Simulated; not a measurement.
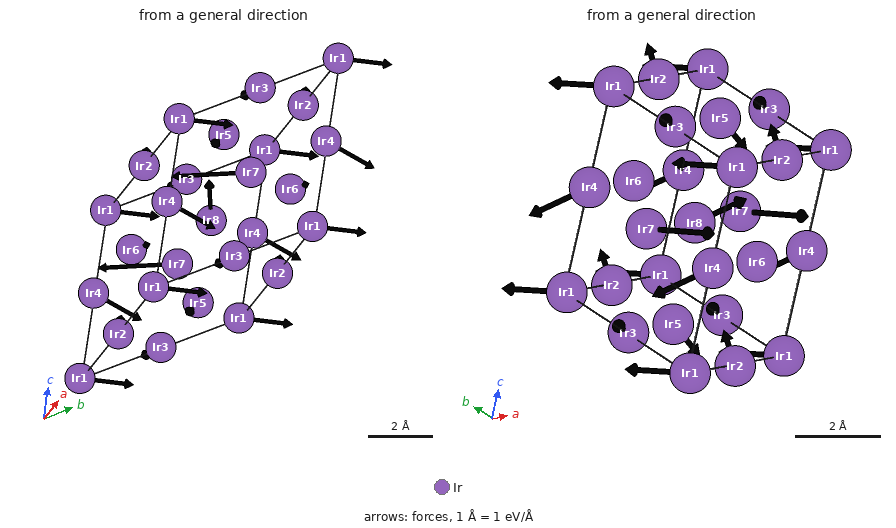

Figure: spheres-only view from two general directions. The lines enclose the simulation cell; boundary atoms appear with their images. The arrows are the computed forces on the atoms.

System: Ir. Results below were computed with an electronic-structure code, DFT PBE, scalar-relativistic, plane waves, PAW; the settings were plane-wave cutoff 420 eV, 12×12×12 k-points, Gaussian smearing of 0.15 eV, no spin polarisation.

Q: Does the picture show a structure at its energy minimum?

A: No. The atoms still feel forces of up to about 2.1 eV/Å, far above a usual threshold of 0.01 to 0.03 eV/Å.

Q: Which atom is furthest from force balance?

A: Ir7, about 2.1 eV/Å.

The starting point was a structure as deposited in the Crystallography Open Database. The cell was then strained or its atoms displaced on purpose. The program was used for an electronic-structure calculation on it.

Run time: a run of the PBE single point behind this (8 atoms in its input) took 3.8 min (wall time) on 2 threads of Intel Xeon Platinum 8488C (Sapphire Rapids), with a peak memory of 4.6 GiB. The host was shared, so the time is rough. The program was a development build.
